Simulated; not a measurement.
# A series of single points on AlN

System: AlN (P2₁, 8 atoms in the cell).
Method: DFT r2SCAN, scalar-relativistic, plane waves, PAW, no spin polarisation.

The 7 runs differ only in the geometry, by a shift of atoms along one path in a fixed cell. The shift s is measured from run 4: Al2 moves along the Cartesian direction (−1.00, 0.00, 0.00), and Al1, Al3, Al4, N5, N6, N7 and N8 with it in fixed proportion. The structure derives from an entry of the Crystallography Open Database.

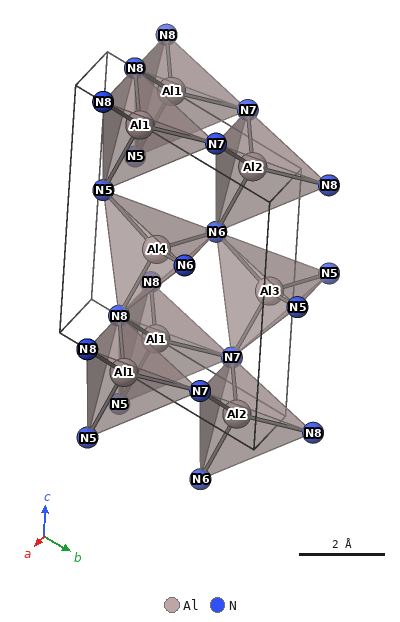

Figure 1. The structure of run 4 (polyhedral view of the cell of the calculation, seen slightly off an axis; polyhedra are completed across the faces of the cell; atoms are numbered from 1 in the order of the input). An atom can appear more than once, as a periodic image.

### Input of run 4
```yaml
crystal:
  lattice:
    - [-3.106665338, 0.0, 0.0]
    - [0.0, 5.3809022075, 0.0]
    - [1.553332669, -2.6904511037, -4.9784048454]
  atoms:
    - { symbol: Al, position: [1.0088102053, 0.3324868822, 0.9983070976] }
    - { symbol: Al, position: [0.5088102053, 0.8324868822, 0.9983070976] }
    - { symbol: Al, position: [0.2394968923, 0.9158202154, 0.4983070976] }
    - { symbol: Al, position: [0.7394968923, 0.4158202155, 0.4983070976] }
    - { symbol: "N", position: [0.7998687297, 0.1416797845, 0.6166929024] }
    - { symbol: "N", position: [0.2998687297, 0.6416797846, 0.6166929024] }
    - { symbol: "N", position: [0.0668241727, 0.7250131178, 0.1166929024] }
    - { symbol: "N", position: [0.5668241727, 0.2250131179, 0.1166929024] }
basis:
  ecutwfc: 500
kpoints:
  mp_grid: { grid: [8, 8, 8] }
hamiltonian:
  xc: r2scan
scf:
  occupations: { method: gaussian, width: 0.05 }
output:
  forces: true
  stress: true
  eigenvalues: true
```

Command:
```bash
dft run input.yaml --threads 2 --pin off --max-ram 5120MiB --backend cpu --events-out ev --progress --plain --runs-dir out
```

Lattice vectors (Å) and fractional positions of run 4:
```
  -3.106665    0.000000    0.000000
   0.000000    5.380902    0.000000
   1.553333   -2.690451   -4.978405
Al  1.008810  0.332487  0.998307
Al  0.508810  0.832487  0.998307
Al  0.239497  0.915820  0.498307
Al  0.739497  0.415820  0.498307
N   0.799869  0.141680  0.616693
N   0.299869  0.641680  0.616693
N   0.066824  0.725013  0.116693
N   0.566824  0.225013  0.116693
```

Run 6 differs from it as follows:
```diff
-    - { symbol: Al, position: [1.0088102053, 0.3324868822, 0.9983070976] }
-    - { symbol: Al, position: [0.5088102053, 0.8324868822, 0.9983070976] }
-    - { symbol: Al, position: [0.2394968923, 0.9158202154, 0.4983070976] }
-    - { symbol: Al, position: [0.7394968923, 0.4158202155, 0.4983070976] }
-    - { symbol: "N", position: [0.7998687297, 0.1416797845, 0.6166929024] }
-    - { symbol: "N", position: [0.2998687297, 0.6416797846, 0.6166929024] }
-    - { symbol: "N", position: [0.0668241727, 0.7250131178, 0.1166929024] }
-    - { symbol: "N", position: [0.5668241727, 0.2250131179, 0.1166929024] }
+    - { symbol: Al, position: [1.0281235183, 0.3324868822, 0.9983070976] }
+    - { symbol: Al, position: [0.5281235183, 0.8324868822, 0.9983070976] }
+    - { symbol: Al, position: [0.2201835793, 0.9158202154, 0.4983070976] }
+    - { symbol: Al, position: [0.7201835793, 0.4158202155, 0.4983070976] }
+    - { symbol: "N", position: [0.7829132868, 0.1416797845, 0.6166929024] }
+    - { symbol: "N", position: [0.2829132868, 0.6416797846, 0.6166929024] }
+    - { symbol: "N", position: [0.0837796156, 0.7250131178, 0.1166929024] }
+    - { symbol: "N", position: [0.5837796156, 0.2250131179, 0.1166929024] }
```

### Results, with one run withheld

| run | shift s of Al2 (Å) | free energy per atom, from the lowest run given (meV) | pressure (GPa) | gap on the mesh (eV) | force along the path (eV/Å) |
| --- | --- | --- | --- | --- | --- |
| 1 | −0.1500 | 30.63 | −0.35 | 4.71 | 4.145 |
| 2 | −0.0900 | 7.30 | −0.08 | 4.84 | 2.076 |
| 3 | −0.0150 | 0.00 | 0.01 | 4.88 | −0.519 |
| 4 | 0.0000 | 1.46 | −0.01 | 4.87 | −1.038 |
| 5 | 0.0450 | 11.68 | −0.13 | 4.81 | −2.594 |
| 6 | 0.0600 | ? | ? | ? | ? |
| 7 | 0.0750 | 23.35 | −0.27 | 4.75 | −3.629 |

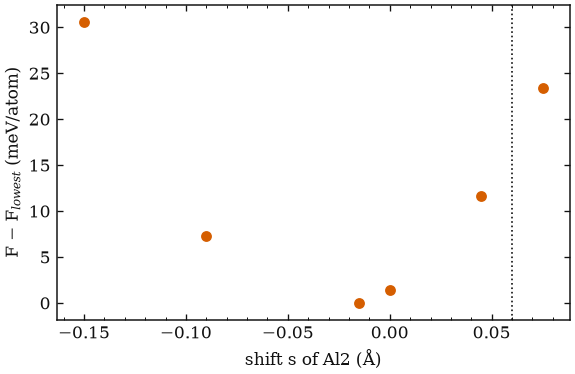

Figure 2. Free energy per atom of the runs given; the dotted line marks run 6.

Estimate the energy of run 6 from the others.

A cubic polynomial in the coordinate, fitted to the 6 runs given, misses them by under 0.01 meV per atom. With x = s + 0.0225, it reads F = −0.36189 + 32.386 x + 2161.6 x² + 8.417 x³ (meV per atom). At run 6 it gives 17.03 meV per atom, and the run itself gives 17.03. The slope of the fit gives a force −dF/ds of −3.114 eV/Å along the path (summed over the atoms that move), and the printed forces give −3.112 eV/Å. The fit has its minimum at s = −0.0300 Å. The gap on the mesh lies between 4.71 eV (run 1) and 4.88 eV (run 3); run 6 has 4.78 eV. These are gaps of this functional on this mesh, which can miss the band edges; they aren't the measured gap.

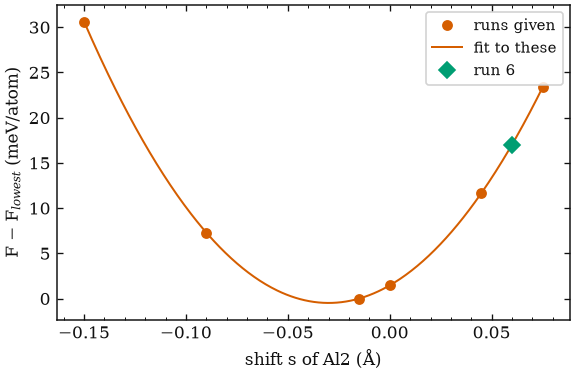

Figure 3. The fit and the withheld run.

### Output, shortened to warnings, some set-up lines, iterations and results (run 6)
```
Basis set: ecut = 500 eV, 2131 PW (Γ), exchange–correlation on 96×160×180 points (64 copies of the dense FFT grid, shifted against one another)
Symmetry: 4 space group operations
k-points: 150 of 512 (time reversal used)
Initial density: superposition of atomic densities (neutral atoms: chi_scale 0, normalization atom), corrected by the library's trained network
[...]
SCF iter   1: F=—  HF=-3713.516427 eV  |F-HF|=—  |Δ(HF+E_count)|=         —  Δρ=6.62e-3  dr2=3.57e-2  dr2_τ=6.23e-1  ethr=1.77e-3  ⟨swp⟩=6.8  Hψ=20987  notcnv=0  defer=28
SCF iter   2: F=—  HF=-3713.801310 eV  |F-HF|=—  |Δ(HF+E_count)|=   2.85e-1  Δρ=4.49e-3  dr2=7.59e-3  dr2_τ=5.92e-4  ethr=1.11e-4  ⟨swp⟩=3.0  Hψ=8379  notcnv=0  defer=523
SCF iter   3: F=—  HF=-3713.800666 eV  |F-HF|=—  |Δ(HF+E_count)|=   6.43e-4  Δρ=6.91e-4  dr2=2.93e-4  dr2_τ=1.21e-4  ethr=2.37e-5  ⟨swp⟩=1.1  Hψ=3106  notcnv=0  defer=373
SCF iter   4: F=—  HF=-3713.800642 eV  |F-HF|=—  |Δ(HF+E_count)|=   2.42e-5  Δρ=1.94e-4  dr2=3.34e-5  dr2_τ=1.95e-6  ethr=9.14e-7  ⟨swp⟩=2.0  Hψ=5315  notcnv=0  defer=373
SCF iter   5: F=—  HF=-3713.800635 eV  |F-HF|=—  |Δ(HF+E_count)|=   7.59e-6  Δρ=4.39e-5  dr2=1.86e-6  dr2_τ=2.00e-7  ethr=1.04e-7  ⟨swp⟩=2.0  Hψ=5398  notcnv=0  defer=373
SCF iter   6: F=—  HF=-3713.800635 eV  |F-HF|=—  |Δ(HF+E_count)|=   1.15e-7  Δρ=2.14e-5  dr2=4.54e-7  dr2_τ=9.29e-9  ethr=5.81e-9  ⟨swp⟩=2.0  Hψ=5344  notcnv=0  defer=373
SCF iter   7: F=-3713.800635 eV  HF=-3713.800635 eV  |F-HF|=2.37e-8  |Δ(HF+E_count)|=   4.12e-8  Δρ=6.79e-6  dr2=4.52e-8  dr2_τ=1.16e-9  ethr=3.13e-10  ⟨swp⟩=6.7  Hψ=15374  …
SCF 1 converged in 7 iterations: F = -3713.800635 eV  dr2 = 4.52e-8
SCF converged after 7 iterations
Free energy (F): -3713.800635 eV
Harris-Foulkes:  -3713.800635 eV  (|F-HF|=2.37e-8)
Internal energy: -3713.800635 eV  (E = F + TS)
E sigma→0 (E₀):  -3713.800635 eV
Fermi energy:    9.378715 eV
--- Per-component energies (eV) ---
  E_band       = 46.710629
  E_kinetic    = 642.414064
  E_local      = -895.936032  (includes V_loc(G=0)·N_el)
  E_nonlocal   = 217.014963
  E_hartree    = 314.258561
  E_xc         = -395.553350
  E_vxc        = -476.852420  (∫ρ·V_xc dr)
  E_paw        = -2409.807571  (= ΣΔE_a)
  E_vpaw       = -94.042567  (= ΣTr[D̂ρ^β])
  E_aug_tail   = 0.000071  (compensation charges beyond the density's cutoff)
  E_vtau       = 25.602177  (kinetic-family band-sum trace: ∫τ·v_τ [+ j·A + Jᵃ·Aᵃ] dr)
  E_ewald      = -1185.832650
  E_core_change = -0.358691  (= ΣΔE_core)
  E_smearing   = -0.000000  (= −TS)
  E_closure    = -0.000000  (closes the sum)
  Σ components = -3713.800635   (vs F -3713.800635, Δ=0.00e0)
--- Forces (eV/Å), atoms counted from 1 ---
  atom   1  Al     0.55438148     0.03966054     0.05383021
  atom   2  Al     0.55438148     0.03966054     0.05383021
  atom   3  Al    -0.55438148    -0.03966054     0.05383021
  atom   4  Al    -0.55438148    -0.03966054     0.05383021
  atom   5  N     -0.25473748     0.01743438    -0.05381371
  atom   6  N     -0.25473748     0.01743438    -0.05381371
  atom   7  N      0.25473748    -0.01743438    -0.05381371
  atom   8  N      0.25473748    -0.01743438    -0.05381371
  max |Σ_I F_I| component: 6.60e-5 eV/Å
--- Stress (GPa, compression-positive) ---
       -0.767812      -0.344085      -0.000000
       -0.344133       0.072507      -0.000000
       -0.000000      -0.000000       0.114213
  P = ⅓ Tr σ = -0.1937 GPa (-1.937 kbar)
```

Cost: 6 timed runs behind this (r2SCAN single point; inputs of 8 atoms) took 30 to 31 s of wall time each (median 30 s), on 2 threads of Arm Neoverse V2. The hosts were shared with other jobs. The program was a development build.
